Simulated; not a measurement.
A series of calculations on PbSe

### A change

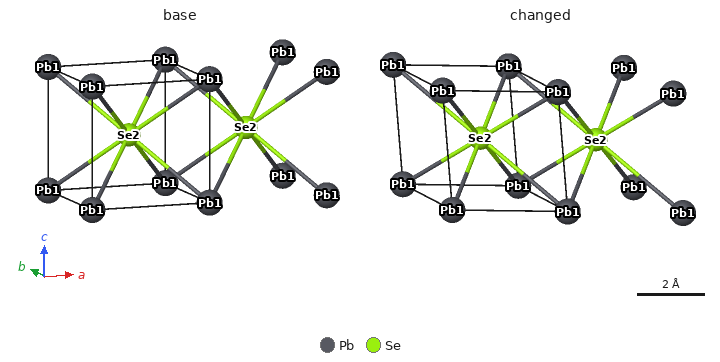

Left: a symmetric starting cell of PbSe. Right: the same structure after one change, at the same scale. Style: ball-and-stick. Shown: the cell of the calculation, repeated 2 × 1 × 1 with one cell outlined, slightly off an axis.

Theory: DFT PBEsol, scalar-relativistic, plane waves, PAW. (plane-wave cutoff 420 eV; k-point mesh 12 × 12 × 12; occupations gaussian; smearing width 0.1 eV; no spin polarisation)

**What was changed?**

The cell is strained by +8.2 % along [1 −1 −1] and −9.8 % across it (volume −12.1 %), the atoms keeping their fractional coordinates. No relaxation follows. The starting cell wasn't computed here and needn't be at equilibrium, so the pressure needn't be due to the change alone.

**How do the computed properties respond?**

The pressure is 5.7 GPa (not all of it need come from the change, since the unchanged cell can be under pressure at this level too). The principal stresses (compression positive) are 5.8 GPa along [1 −1 −1] and 5.6 GPa across it. All forces vanish by symmetry. Some distances before and after: Pb–Se 3.277 → 3.026 to 3.545 Å. The space group (tolerance 0.01 Å) goes from Pm-3m (No. 221) to R-3m (No. 166).

### A change

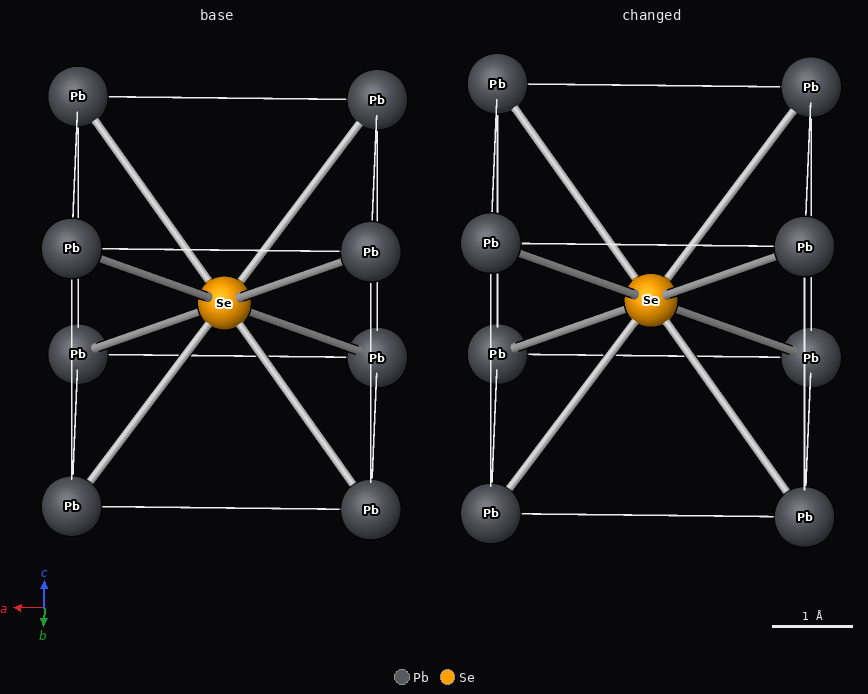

Left: a symmetric starting cell of PbSe. Right: the same structure after one change, at the same scale. A ball-and-stick model of the cell of the calculation, seen from a free direction.

Method: DFT PBEsol, scalar-relativistic, plane waves, PAW. (plane-wave cutoff 420 eV; k-point mesh 12 × 12 × 12; occupations gaussian; smearing width 0.1 eV; no spin polarisation)

> What was changed?

All lengths are scaled by +4.9 % (volume +15.3 %), the atoms keeping their fractional coordinates. No relaxation follows. The starting cell wasn't computed here and needn't be at equilibrium, so the pressure needn't be due to the change alone.

> How do the computed properties respond?

The pressure is −7.5 GPa (not all of it need come from the change, since the unchanged cell can be under pressure at this level too). All forces vanish by symmetry. Some distances before and after: Pb–Se 3.277 → 3.437 Å. The space group stays Pm-3m (No. 221).

### Distortion

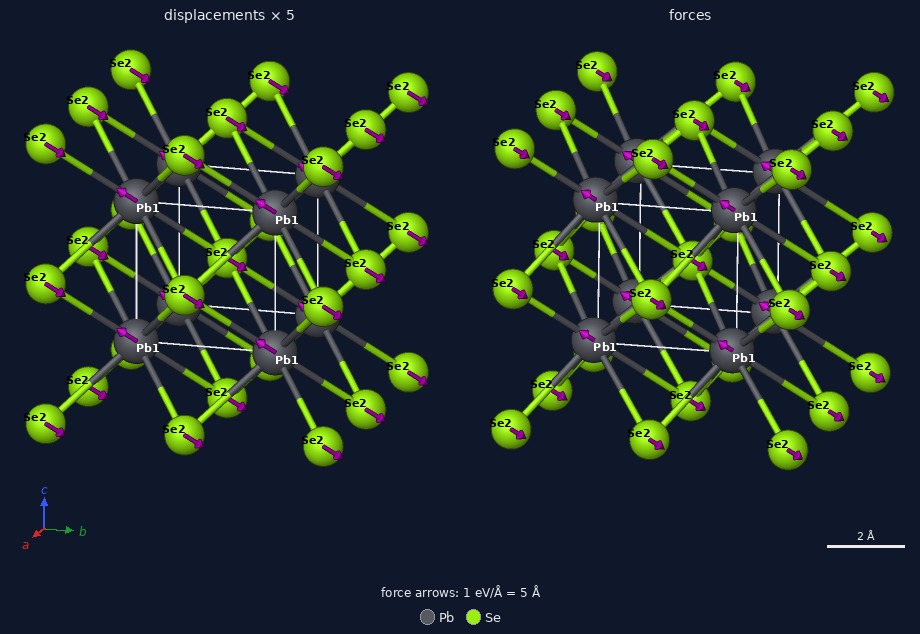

Left: a symmetric starting cell of PbSe, with purple arrows for the displacements applied to it (without the part that the change of the cell carries along). Right: the displaced structure with the computed forces. Besides, the cell is strained by −1.9 % along [1 −1 1] and +1.1 % across it (volume +0.2 %). A ball-and-stick model of the cell of the calculation, seen slightly off an axis.

Computed with an electronic-structure code, DFT PBEsol, scalar-relativistic, plane waves, PAW. (plane-wave cutoff 420 eV; k-point mesh 12 × 12 × 12; occupations gaussian; smearing width 0.1 eV; no spin polarisation)

Describe the distortion and the response.

Atoms are displaced by 0.15 Å relative to the cell: Pb1 0.15 Å along [1 −1 1], Se2 0.15 Å along [−1 1 −1]. No relaxation follows. The starting cell wasn't computed here and needn't be at equilibrium, so the pressure needn't be due to the change alone. Among the bonded contacts that change: Pb–Se 3.277 → 2.920 to 3.508 Å. The space group (tolerance 0.01 Å) goes from Pm-3m (No. 221) to R3m (No. 160). The pressure is −1.9 GPa (not all of it need come from the change, since the unchanged cell can be under pressure at this level too). The principal stresses (compression positive) are −0.5 GPa along [1 −1 1] and −2.6 GPa across it. The largest forces, 0.11 eV/Å, act on Pb1 and Se2; on Se2 it points along [−1 1 −1]. The forces point along the displacements, not back (cosine 1.00).

Cost: 3 timed runs behind this (PBEsol single point; inputs of 2 atoms) took 12 to 39 s of wall time each, on one thread (processor not recorded). Launch command: `dft run input.yaml --threads 1 --pin off --max-ram 1331MiB --backend cpu --events-out ev --progress --plain --runs-dir out`. The program was a development build.
